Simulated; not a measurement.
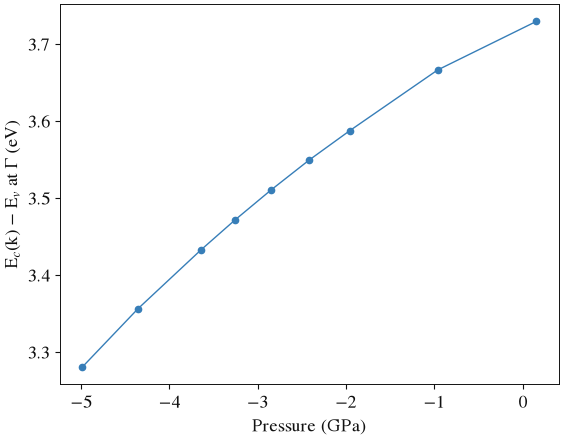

Lowest conduction level at Γ, counted from the valence-band top at Γ.

System: RbLaS2, space group R-3m (No. 166), 4 atoms in the primitive cell. The cell is scaled at fixed shape and fractional positions. At 30.54 Å³/atom, a = 4.296 Å, c = 22.930 Å (hexagonal axes). Computed with an electronic-structure code: LDA, all-electron LAPW, no spin polarisation, no spin-orbit coupling, 7×7×7 k mesh, Fermi-Dirac smearing of 0.01 eV.

### How does this level move from −5.0 GPa to 0.2 GPa?

Γ rises by 0.45 eV.

### What is the pressure coefficient?

A straight line through the points has a slope of +88 at Γ (meV per GPa). The points bend away from straight lines by up to 0.03 eV, so these are means over the range.

The values:
```csv
pressure,Γ (eV),volume (Å³/atom)
−5.0 GPa,3.28,32.37
−4.4 GPa,3.36,31.76
−3.6 GPa,3.43,31.15
−3.3 GPa,3.47,30.85
−2.9 GPa,3.51,30.54
−2.4 GPa,3.55,30.24
−2.0 GPa,3.59,29.93
−1.0 GPa,3.67,29.32
0.2 GPa,3.73,28.71
```

The smallest gap over all k points computed is 2.51, 2.50, 2.49, 2.48, 2.48, 2.47, 2.46, 2.44 and 2.43 eV in turn; it lies up to 1.30 eV under the lowest value plotted. Semilocal functionals put the empty 4f levels of La too low. LDA, GGA and most meta-GGA functionals understate gaps. A mesh with an odd division misses points of the zone boundary, where a smaller gap can lie.

Time and hardware: 9 timed runs behind this (inputs of 4 atoms) took 24 to 69 s of wall time each (median 35 s), on one thread of Arm Neoverse V1 or Intel Xeon 6975P-C (Granite Rapids). Launch command: `dft run input.yaml --threads 1 --pin off --max-ram 4096MiB --backend cpu --events-out ev --progress --plain --runs-dir out`. The hosts were shared, and the program was a development build.
